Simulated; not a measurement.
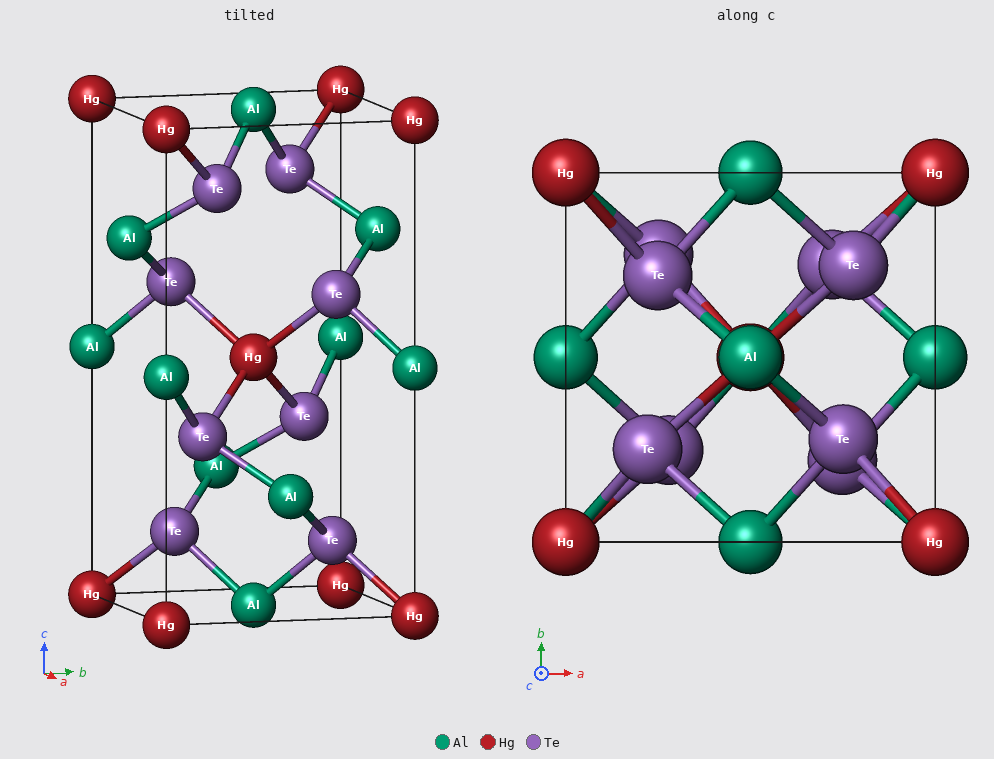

This ball-and-stick model is shown slightly off an axis and along the c axis. The conventional unit cell is outlined; an atom on or near a face, edge or corner is repeated at each equivalent position.

> Determine the stoichiometry.

Al$_{2}$HgTe$_{4}$. The cell holds 4 Al, 2 Hg, 8 Te, counting shared atoms by their share.

> Give the crystal system and centring.

Body-centred tetragonal.

> What is the Hermann-Mauguin symbol of the space group?

I-4 (No. 82), with Al on 2c, Al on 2b, Hg on 2a and Te on 8g.

> In how many dimensions do the bonds extend?

The bonds build a three-dimensional framework.

The model was built from a structure as deposited in the Crystallography Open Database. Cell shown after relaxation with the program, DFT PBEsol, scalar-relativistic, plane waves, PAW.

Run time: the PBEsol cell relaxation behind this (7 atoms in its input) took 26 s (wall time) on 4 threads (processor not recorded). The program was a development build.
